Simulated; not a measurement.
## Pt$_{16}$H: geometry relaxation (part 1 of 3)

System: Pt$_{16}$H (slab, 17 atoms in the cell).
Method: DFT PBE+D3(BJ), scalar-relativistic, plane waves, PAW, no spin polarisation.

The structure derives from an entry of the Crystallography Open Database. The input holds or restrains some coordinates.

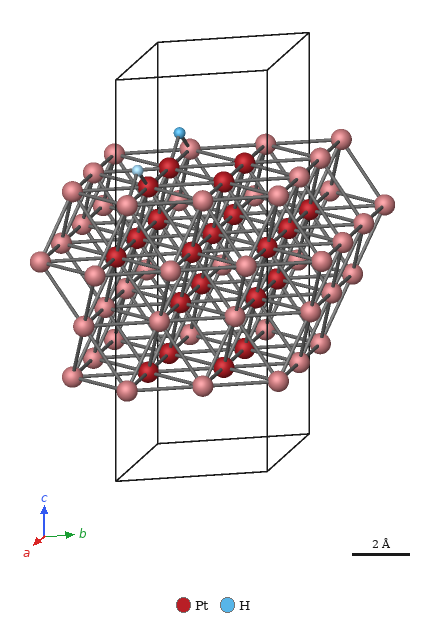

The structure as given in the input (ball-and-stick view of the cell of the calculation, with the vacuum cut short, seen slightly off an axis; neighbours outside the cell are drawn fainter). An atom can appear more than once, as a periodic image.

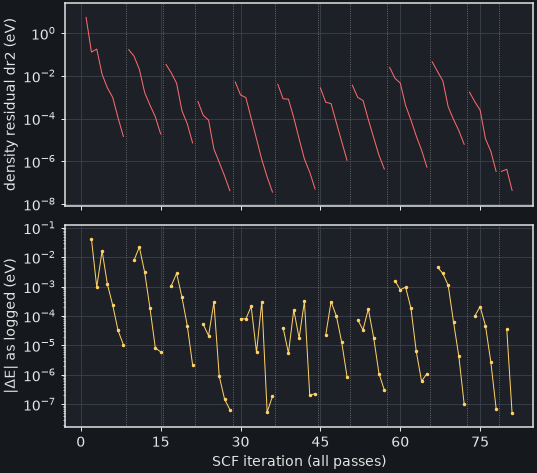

Convergence of the self-consistent field: density residual dr2 and size of the energy change against the SCF iteration. The dotted lines part the SCF passes of the relaxation: geometry steps, rejected trials and re-solves on a re-selected basis. The 12 passes take 3 to 8 iterations each, 81 in all.

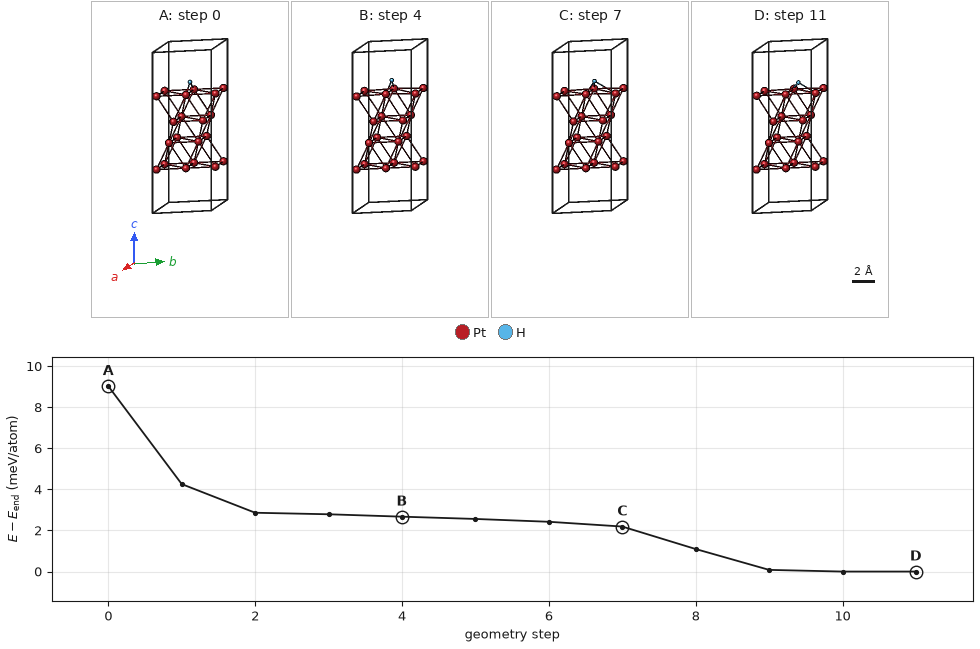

Frames of the restrained relaxation (ball-and-stick view of the cell of the calculation, with the vacuum cut short (origin shifted), seen slightly off an axis) above the curves, on which the letters mark them (the first geometry is step 0 here and step 1 in the log).

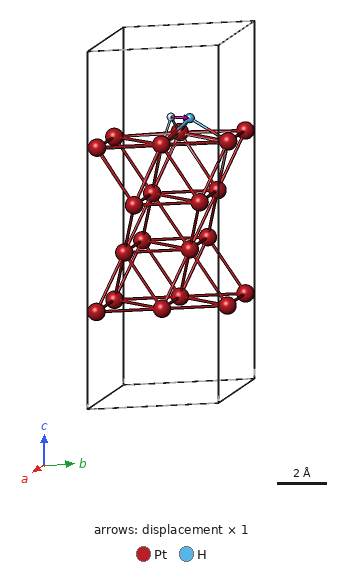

Start (faint) and end (solid) with the displacements as pink arrows, at true length (ball-and-stick view of the cell of the calculation, with the vacuum cut short (origin shifted), seen slightly off an axis). The largest move is that of H17, 0.80 Å. By element the largest moves are H 0.80 Å, Pt 0.06 Å. The cell doesn't change. Distances before and after: Pt13–H17 2.583 → 1.857 Å, Pt14–H17 1.677 → 1.859 Å, Pt13–Pt14 2.778 → 2.831 Å, Pt10–Pt14 2.799 → 2.841 Å. New near contacts form: Pt13–H17 (2.58 → 1.86 Å). Among the angles that change: Pt14–H17–Pt16 111.8° → 99.2°. After 11 geometry steps the energy has fallen by 9.0 meV per atom. Largest force component left free by the constraints: 0.99 eV/Å at the start, 0.021 eV/Å at the end. (Atoms are counted from 1 in the order of the input.)

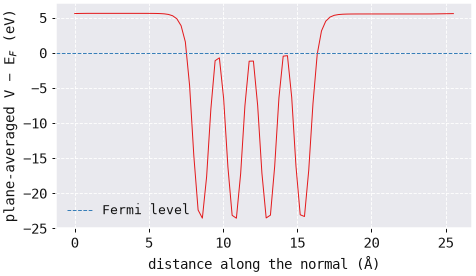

Plane average of the electrostatic potential energy of an electron across the cell, from the Fermi level. The vacuum level lies 5.55 eV above the Fermi level on the upper side and 5.64 eV on the lower.

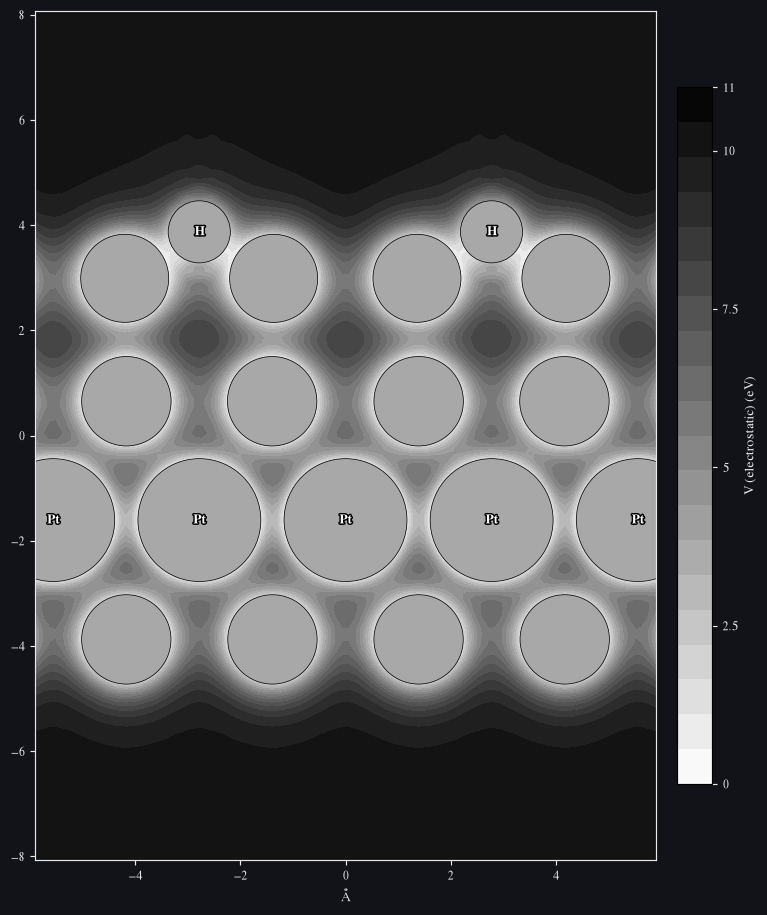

Electrostatic potential (local pseudopotential plus Hartree) felt by an electron on the (11̄0) plane of the calculation cell, a cut from vacuum to vacuum. Grey discs, where drawn, cover atomic cores. The section cuts through Pt and H sites. The fields are those of the smooth PAW valence density.

These pictures come from the run below.

### Input file
```yaml
crystal:
  lattice:
    - [5.555888461, 0.0, 0.0]
    - [-2.7779442305, 4.8115405478, 0.0]
    - [0.0, 0.0, 25.8045458987]
  atoms:
    - { symbol: Pt, position: [0.3333333333, 0.1666666667, 0.329399325] }
    - { symbol: Pt, position: [0.3333333333, 0.6666666667, 0.329399325] }
    - { symbol: Pt, position: [0.8333333333, 0.1666666667, 0.329399325] }
    - { symbol: Pt, position: [0.8333333333, 0.6666666667, 0.329399325] }
    - { symbol: Pt, position: [0.6666666667, 0.3333333333, 0.4172978671] }
    - { symbol: Pt, position: [0.6666666667, 0.8333333333, 0.4172978671] }
    - { symbol: Pt, position: [0.1666666667, 0.3333333333, 0.4172978671] }
    - { symbol: Pt, position: [0.1666666667, 0.8333333333, 0.4172978671] }
    - { symbol: Pt, position: [0.0, 0.5, 0.5046029143] }
    - { symbol: Pt, position: [0.0, 0.0, 0.5046029143] }
    - { symbol: Pt, position: [0.5, 0.5, 0.5046029143] }
    - { symbol: Pt, position: [0.5, 0.0, 0.5046029143] }
    - { symbol: Pt, position: [0.3333333333, 0.6666666667, 0.5935036549] }
    - { symbol: Pt, position: [0.3333333333, 0.1666666667, 0.5935036549] }
    - { symbol: Pt, position: [0.8333333333, 0.6666666667, 0.5935036549] }
    - { symbol: Pt, position: [0.8333333333, 0.1666666667, 0.5935036549] }
    - { symbol: H, position: [0.0833333333, 0.1666666667, 0.629931345] }
basis:
  ecutwfc: 420
kpoints:
  mp_grid: { grid: [6, 6, 1] }
hamiltonian:
  xc: pbe
  dispersion: d3bj
scf:
  occupations: { method: gaussian, width: 0.1 }
output:
  forces: true
  eigenvalues: true
  write_density: true
  write_potential: true
  elf: true
  volumetric_format: npy
relax:
  adjacent_minimum: "off"
  f_tol: 0.03
  max_steps: 70
  constraints: [{ sites: [0, 1, 2, 3, 4, 5, 6, 7] }]
efield:
  axis: 3
  dipole_correction: true
```

Command:
```bash
dft run input.yaml --threads 4 --pin off --max-ram 10240MiB --backend cpu --events-out ev --progress --plain --runs-dir out
```

### Output
```
Engine: dft, x86_64-unknown-linux-gnu
Pseudopotentials: kind: paw
Pseudopotential: Pt, paw, valence charge 18, recommended cutoff 420 eV (normal), Pt.paw
Pseudopotential: H, paw, valence charge 1, recommended cutoff 420 eV (normal), H.paw
Functional definition: PBE
  parameter kappa = 0.804
  parameter beta = 0.06672455060314922
  exchange = pbe_x(kappa = kappa, mu = beta*pi^2/3)
  correlation = pbe_c(beta = beta)
Crystal: 17 atoms, lattice volume = 689.817 Å³
Basis set: ecut = 420 eV, 13539 PW (Γ), exchange–correlation on 80×80×360 points (8 copies of the dense FFT grid, shifted against one another)
Bands: 174, of which v1, the nominal top of the filled ones, is band 145 counted from 1 (144 counted from 0)
Symmetry: 2 space group operations
Space group: Cm (ITA 8), of the structure as read, at distance tolerance 8.8e-5 Å
k-points: 13 of 36 (time reversal used)
Non-local potential: Pt, projectors of the file, l = 0: 3, l = 1: 2, l = 2: 2, l = 3: 1
Non-local potential: H, projectors of the file, l = 0: 2, l = 1: 1
PAW form: soft (Blöchl's): semilocal exchange-correlation on the pseudo side does not see the compensation charge
PAW one-centre angular grid: Pt, 590 points (default); XC on 64 Gauss nodes
PAW one-centre angular grid: H, 110 points (default); XC on 64 Gauss nodes
Initial density: superposition of atomic densities (neutral atoms: chi_scale 0, normalization atom), corrected by the library's trained network
Initial wavefunctions: pseudopotential atomic-orbital guess
Functional: x = pbe(κ = 0.804, μ = 0.2195149727645171), c = pbe(β = 0.06672455060314922)
SCF iter   1: F=—  HF=-200389.112660 eV  |F-HF|=—  |Δ(HF+E_count)|=         —  Δρ=7.95e-3  dr2=5.50e0  ethr=1.77e-3  p=-0.006 e·Å  D=-1.69e-3 V/Å  ΔV_dip=0.04 eV  dr2_dipole=1.90e0  V_vac-E_F(+/−)=5.21/5.17 eV  ⟨swp⟩=7.2  Hψ=9483  notcnv=0  defer=88
efield: sawtooth ramp at fractional position 0.9297 (placed from the atoms, in the widest stretch of the axis that holds none; the zero of the levels goes with the place), width 0.1000; the density the first Hamiltonian is built on has a dipole p = -0.006 e·Å; the dipole correction subtracts the counter field D = -1.69e-3 V/Å, which shifts the + side's vacuum level by +0.04 eV against the − side's; the planar-averaged density in the ramp window peaks in size at 1.4e-5 e/Å³
preconditioner: auto → LDOS  [metal: Δε(μ)=0.007 eV  Ē_g=7.416 eV  σ=0.100 eV  W_gap=0.04  n_scr=150 (ndim 8)  ℏωp=17.9 eV  f_vac=0.595  D(μ)=23.86/eV (n_scr^D=176)  β→1.0]
SCF iter   2: F=—  HF=-200389.070267 eV  |F-HF|=—  |Δ(HF+E_count)|=   4.24e-2  Δρ=3.33e-3  dr2=1.31e-1  ethr=1.77e-3  p=0.026 e·Å  D=6.94e-3 V/Å  ΔV_dip=-0.18 eV  dr2_dipole=4.90e-3  V_vac-E_F(+/−)=5.60/5.78 eV  ⟨swp⟩=1.0  Hψ=2613  notcnv=0  defer=174
SCF iter   3: F=—  HF=-200389.069308 eV  |F-HF|=—  |Δ(HF+E_count)|=   9.59e-4  Δρ=1.79e-3  dr2=1.80e-1  ethr=4.55e-5  p=0.003 e·Å  D=7.51e-4 V/Å  ΔV_dip=-0.02 eV  dr2_dipole=1.75e-2  V_vac-E_F(+/−)=5.47/5.49 eV  ⟨swp⟩=3.2  Hψ=4361  notcnv=0  defer=210
SCF iter   4: F=—  HF=-200389.052688 eV  |F-HF|=—  |Δ(HF+E_count)|=   1.66e-2  Δρ=6.84e-4  dr2=1.19e-2  ethr=4.55e-5  p=0.015 e·Å  D=3.81e-3 V/Å  ΔV_dip=-0.10 eV  dr2_dipole=3.44e-4  V_vac-E_F(+/−)=5.55/5.65 eV  ⟨swp⟩=2.0  Hψ=3060  notcnv=0  defer=210
SCF iter   5: F=—  HF=-200389.051488 eV  |F-HF|=—  |Δ(HF+E_count)|=   1.20e-3  Δρ=3.67e-4  dr2=2.74e-3  ethr=4.13e-6  p=0.014 e·Å  D=3.67e-3 V/Å  ΔV_dip=-0.09 eV  dr2_dipole=6.44e-6  V_vac-E_F(+/−)=5.55/5.64 eV  ⟨swp⟩=2.1  Hψ=3340  notcnv=0  defer=184
SCF iter   6: F=—  HF=-200389.051255 eV  |F-HF|=—  |Δ(HF+E_count)|=   2.33e-4  Δρ=1.43e-4  dr2=9.80e-4  ethr=9.49e-7  p=0.014 e·Å  D=3.59e-3 V/Å  ΔV_dip=-0.09 eV  dr2_dipole=3.69e-8  V_vac-E_F(+/−)=5.55/5.64 eV  ⟨swp⟩=2.3  Hψ=3069  notcnv=0  defer=184
SCF iter   7: F=—  HF=-200389.051223 eV  |F-HF|=—  |Δ(HF+E_count)|=   3.23e-5  Δρ=7.05e-5  dr2=1.09e-4  ethr=3.39e-7  p=0.014 e·Å  D=3.63e-3 V/Å  ΔV_dip=-0.09 eV  dr2_dipole=7.92e-10  V_vac-E_F(+/−)=5.55/5.64 eV  ⟨swp⟩=1.2  Hψ=2081  notcnv=0  defer=184
SCF iter   8: F=-200389.051222 eV  HF=-200389.051234 eV  |F-HF|=1.16e-5  |Δ(HF+E_count)|=   1.06e-5  Δρ=2.14e-5  dr2=1.45e-5  ethr=7.79e-9  p=0.014 e·Å  D=3.65e-3 V/Å  ΔV_dip=-0.09 eV  dr2_dipole=9.50e-7  V_vac-E_F(+/−)=5.55/5.64 eV  ⟨swp⟩=22.1  Hψ=24327  notcnv=0
SCF 1 converged in 8 iterations: F = -200389.051222 eV  dr2 = 1.45e-5
  greatest PAW one-centre occupation: 1.000 electrons in one spin orbital (limit 2), on the Pt atom at site 6 (counted from 0), in its partial waves of l = 0
relax step   1: F+E_penalty+E_count = -200389.05122199 eV  Δ(F+E_penalty+E_count) = +0.000e0 eV  max|allowed force component| = 9.870e-1 eV/Å  Δτ_max = 0.0000 Å  (8 SCF iters, dr2 threshold 2.25e-5 eV, accepted)
Initial density: handed on by an earlier stage of this run
Initial wavefunctions: those handed on with the density
iter 1 solved again at ethr=6.57e-5 eV; its pass at ethr=3.10e-3 eV (dr2=1.90e-1 eV) is discarded
SCF iter   1: F=—  HF=-200389.165816 eV  |F-HF|=—  |Δ(HF+E_count)|=         —  Δρ=5.95e-3  dr2=1.69e-1  ethr=6.57e-5  p=0.014 e·Å  D=3.65e-3 V/Å  ΔV_dip=-0.09 eV  dr2_dipole=3.46e-3  V_vac-E_F(+/−)=5.55/5.65 eV  ⟨swp⟩=2.2  Hψ=8185  notcnv=0  defer=245
efield: sawtooth ramp at fractional position 0.9297 (handed on by an earlier solve), width 0.1000; the density the first Hamiltonian is built on has a dipole p = 0.014 e·Å; the dipole correction subtracts the counter field D = 3.65e-3 V/Å, which shifts the + side's vacuum level by -0.09 eV against the − side's; the planar-averaged density in the ramp window peaks in size at 2.4e-6 e/Å³
preconditioner: auto → LDOS  [metal: Δε(μ)=0.005 eV  Ē_g=7.407 eV  σ=0.100 eV  W_gap=0.03  n_scr=150 (ndim 8)  ℏωp=17.9 eV  f_vac=0.593  D(μ)=24.47/eV (n_scr^D=176)  β→1.0]
SCF iter   2: F=—  HF=-200389.157914 eV  |F-HF|=—  |Δ(HF+E_count)|=   7.90e-3  Δρ=2.83e-3  dr2=8.38e-2  ethr=5.84e-5  p=0.013 e·Å  D=3.35e-3 V/Å  ΔV_dip=-0.09 eV  dr2_dipole=9.64e-4  V_vac-E_F(+/−)=5.55/5.64 eV  ⟨swp⟩=2.5  Hψ=3934  notcnv=0  defer=245
SCF iter   3: F=—  HF=-200389.135575 eV  |F-HF|=—  |Δ(HF+E_count)|=   2.23e-2  Δρ=9.28e-4  dr2=2.04e-2  ethr=2.90e-5  p=0.003 e·Å  D=6.70e-4 V/Å  ΔV_dip=-0.02 eV  dr2_dipole=6.30e-4  V_vac-E_F(+/−)=5.63/5.64 eV  ⟨swp⟩=2.2  Hψ=3618  notcnv=0  defer=245
SCF iter   4: F=—  HF=-200389.132517 eV  |F-HF|=—  |Δ(HF+E_count)|=   3.06e-3  Δρ=3.23e-4  dr2=1.64e-3  ethr=7.07e-6  p=0.010 e·Å  D=2.55e-3 V/Å  ΔV_dip=-0.07 eV  dr2_dipole=4.68e-6  V_vac-E_F(+/−)=5.58/5.64 eV  ⟨swp⟩=2.2  Hψ=3341  notcnv=0  defer=245
SCF iter   5: F=—  HF=-200389.132334 eV  |F-HF|=—  |Δ(HF+E_count)|=   1.83e-4  Δρ=1.48e-4  dr2=4.25e-4  ethr=5.68e-7  p=0.010 e·Å  D=2.53e-3 V/Å  ΔV_dip=-0.07 eV  dr2_dipole=5.52e-8  V_vac-E_F(+/−)=5.58/5.64 eV  ⟨swp⟩=2.6  Hψ=3835  notcnv=0  defer=246
SCF iter   6: F=—  HF=-200389.132325 eV  |F-HF|=—  |Δ(HF+E_count)|=   8.30e-6  Δρ=7.12e-5  dr2=1.21e-4  ethr=1.47e-7  p=0.010 e·Å  D=2.67e-3 V/Å  ΔV_dip=-0.07 eV  dr2_dipole=1.50e-6  V_vac-E_F(+/−)=5.57/5.64 eV  ⟨swp⟩=2.0  Hψ=2879  notcnv=0  defer=246
SCF iter   7: F=-200389.132316 eV  HF=-200389.132332 eV  |F-HF|=1.55e-5  |Δ(HF+E_count)|=   6.03e-6  Δρ=3.18e-5  dr2=1.90e-5  ethr=2.11e-8  p=0.010 e·Å  D=2.74e-3 V/Å  ΔV_dip=-0.07 eV  dr2_dipole=2.01e-6  V_vac-E_F(+/−)=5.57/5.64 eV  ⟨swp⟩=21.4  Hψ=23573  notcnv=0
SCF 2 converged in 7 iterations: F = -200389.132316 eV  dr2 = 1.90e-5
```

Cost: a run of the PBE+D3(BJ) relaxation behind this (17 atoms in its input) took 6 min of wall time on 4 threads of Intel Xeon Platinum 8488C (Sapphire Rapids), with a peak memory of 3.1 GiB. The host was shared, so the time is rough. The program was a development build.
